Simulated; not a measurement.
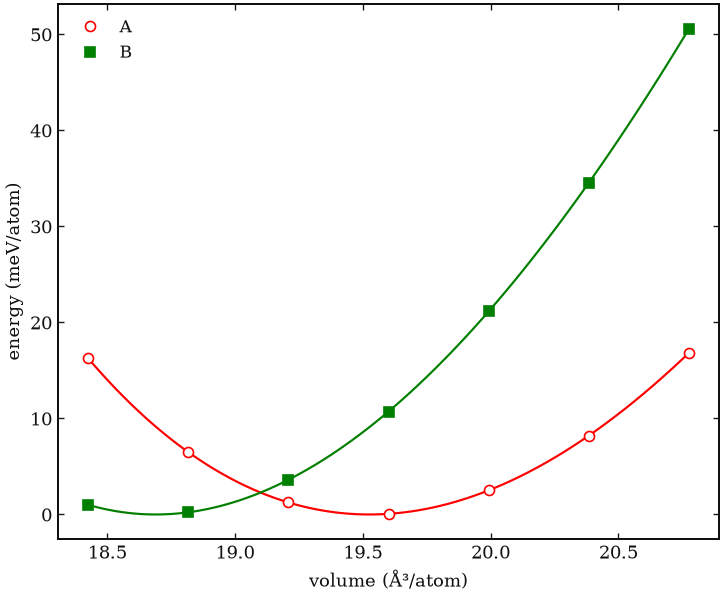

The figure compares two calculations of the energy against volume, each curve from its own zero. The first is for ZnS, space group P6_3mc (No. 186).

The cell holds 12 atoms.

Calculation: plane-wave DFT, no spin polarisation; energies at scaled volumes of the given cell, shape and fractions fixed, counted from the fit's minimum, third-order Birch-Murnaghan fit. Level: BLYP with D3(BJ).

| setting | value |
| --- | --- |
| k mesh | 8×8×2 |
| occupations | Fermi–Dirac |
| smearing width | 0.05 eV |
| potentials | built-in PAW |
| wave cutoff | 420 eV |
| density cutoff | 1680 eV |

In the second, the level changes from BLYP with D3(BJ) to PBEsol with D3(BJ).

Which of A and B is the second calculation, and what did the change do?

B. The equilibrium volume falls from 19.53 to 18.69 Å³/atom (−4.3 %) and the bulk modulus rises from 75.5 to 84.3 GPa (+12 %).

For BLYP with D3(BJ), limits of the calculation: the functional was run on potentials made for another functional; the atomic fractions, and in a volume scan the shape, are frozen while scaling, which makes layered, chain and framework solids too stiff.

For PBEsol with D3(BJ), limits of the calculation: the atomic fractions, and in a volume scan the shape, are frozen while scaling, which makes layered, chain and framework solids too stiff.

V0 and the bulk modulus come from third-order Birch–Murnaghan fits.

Wall times with 12 atoms in the input: BLYP+D3(BJ) single point (7 runs), 35 to 42 s each; PBEsol+D3(BJ) single point (7 runs), 46 to 72 s each; BLYP+D3(BJ) equation of state, 4.4 min; PBEsol+D3(BJ) equation of state, 6.7 min. They ran on 2 threads of AMD EPYC (Zen 3). This isn't a like-for-like benchmark. The hosts were shared with other jobs. The program was a development build.
